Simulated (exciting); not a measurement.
## HgSe: 7 runs along one coordinate

System: HgSe (F-43m, 2 atoms in the cell).
Method: Kohn-Sham DFT of a periodic cell, PBE, all-electron LAPW+lo, shipped species files, no spin polarisation (exciting sodium).

The 7 runs differ only in the geometry, by an even scaling of the cell at fixed fractional positions. The structure derives from an entry of the Crystallography Open Database.

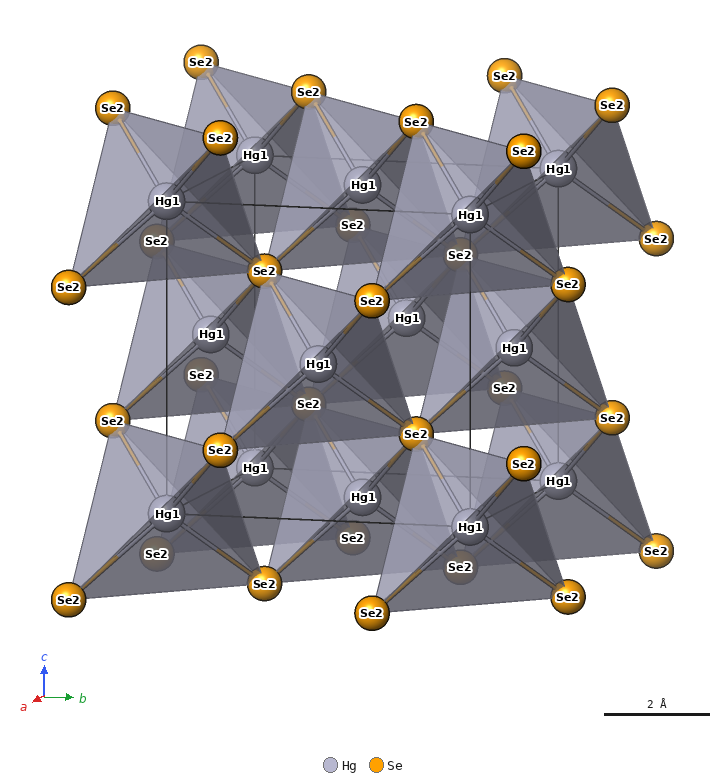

Figure 1. The structure of run 4 (polyhedral view of the cell 4 times as large as that of the calculation, set on its symmetry axes, seen slightly off an axis; polyhedra are completed across the faces of the cell; atoms are numbered from 1 in the order of the input).

## Input of run 4
```
<input>
  <title>HgSe</title>
  <structure speciespath="./" tshift="false">
    <crystal scale="1">
      <basevect>0.000000000000 5.742877692738 5.742877692738</basevect>
      <basevect>5.742877692738 0.000000000000 5.742877692738</basevect>
      <basevect>5.742877692738 5.742877692738 0.000000000000</basevect>
    </crystal>
    <species speciesfile="Hg.xml" rmt="2.29">
      <atom coord="0.000000000000 0.000000000000 0.000000000000"/>
    </species>
    <species speciesfile="Se.xml" rmt="2">
      <atom coord="0.750000000000 0.750000000000 0.750000000000"/>
    </species>
  </structure>
  <groundstate do="fromscratch" ngridk="8 8 8" rgkmax="7.5" gmaxvr="14" lmaxapw="10" lmaxmat="10" lmaxvr="8" xctype="GGA_PBE" stype="Fermi Dirac" swidth="0.00183747" nempty="10" ValenceRelativity="iora*" epsengy="1e-06" epspot="1e-06" maxscl="80" tforce="true" outputlevel="normal"/>
</input>
```

Command:
```bash
OMP_NUM_THREADS=1 exciting_smp
```

Lattice vectors (Å) and fractional positions of run 4:
```
   0.000000    3.039000    3.039000
   3.039000    0.000000    3.039000
   3.039000    3.039000    0.000000
Hg  0.000000  0.000000  0.000000
Se  0.750000  0.750000  0.750000
```

Run 2 has the same physical settings and fractional positions; its lattice vectors (Å) are:
```
   0.000000    2.997927    2.997927
   2.997927    0.000000    2.997927
   2.997927    2.997927    0.000000
```

## Results, with one run withheld

| run | volume per atom (Å³) | free energy per atom, from the lowest run given (meV) |
| --- | --- | --- |
| 1 | 26.383 | 104.88 |
| 2 | 26.944 | ? |
| 3 | 27.505 | 50.40 |
| 4 | 28.067 | 31.88 |
| 5 | 28.628 | 17.49 |
| 6 | 29.189 | 7.30 |
| 7 | 29.751 | 0.00 |

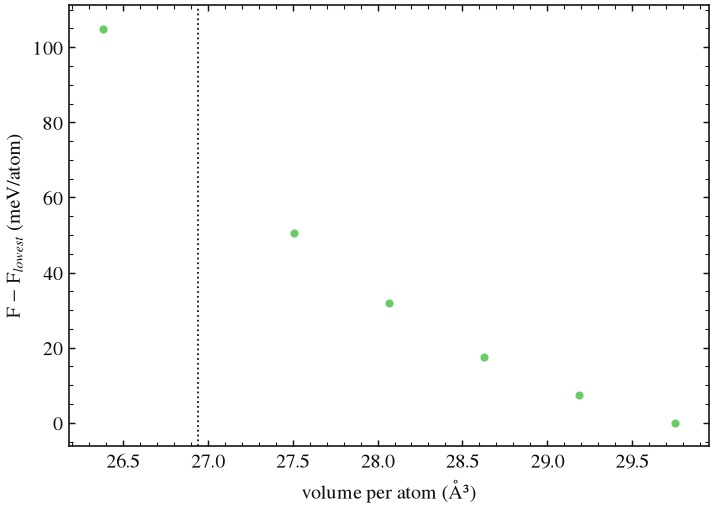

Figure 2. Free energy per atom of the runs given; the dotted line marks run 2.

What should run 2 give?

A cubic polynomial in V^(−2/3) (the Birch–Murnaghan form), fitted to the 6 runs given, misses them by at most 0.12 meV per atom. With x = V^(−2/3) − 0.10789 Å⁻², it reads F = 27.535 + 10548 x + 9.2794e+05 x² + 2.0272e+07 x³ (meV per atom). At run 2 it gives 74.48 meV per atom, and the run itself gives 74.53. The fit has no minimum inside this range.

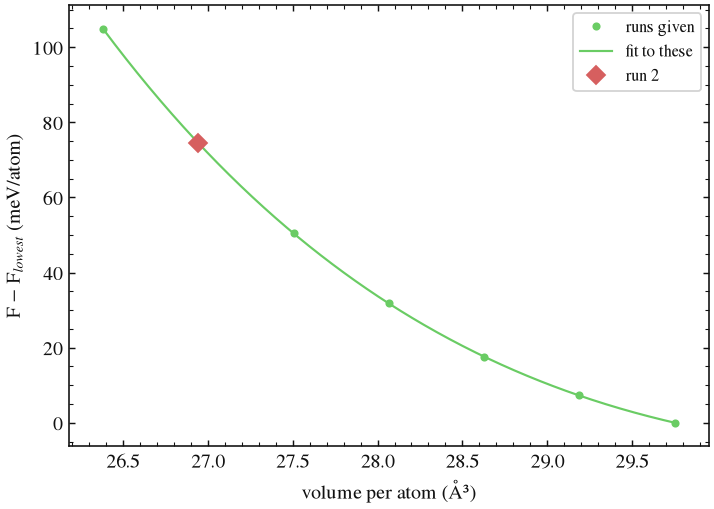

Figure 3. The fit and the withheld run.

## Some lines of the output (run 2)
```
[...]
 Fermi energy                               :         0.18289167
 DOS at Fermi energy (states/Ha/cell)       :         1.67306783
 Absolute change in total energy   (target) :  0.551370E-04  ( 0.100000E-05)
 Total energy                               :    -22092.07766010
 Fermi energy                               :         0.18289168
 DOS at Fermi energy (states/Ha/cell)       :         1.67306536
 Absolute change in total energy   (target) :  0.170989E-04  ( 0.100000E-05)
 Total energy                               :    -22092.07765920
 DOS at Fermi energy (states/Ha/cell)       :         1.67306450
 Absolute change in total energy   (target) :  0.895565E-06  ( 0.100000E-05)
 Total energy                               :    -22092.07765930
 DOS at Fermi energy (states/Ha/cell)       :         1.67306448
 Absolute change in total energy   (target) :  0.928922E-07  ( 0.100000E-05)
 Total energy                               :    -22092.07765926
```

Notes: Spin–orbit coupling is left out, which matters for Hg.

Wall times with 2 atoms in the input: PBE equation of state (6 runs), 1.7 to 2.3 min each; PBE single point, 2 min. They ran on one thread of Arm Neoverse V2. This isn't a like-for-like benchmark. The hosts were shared with other jobs.
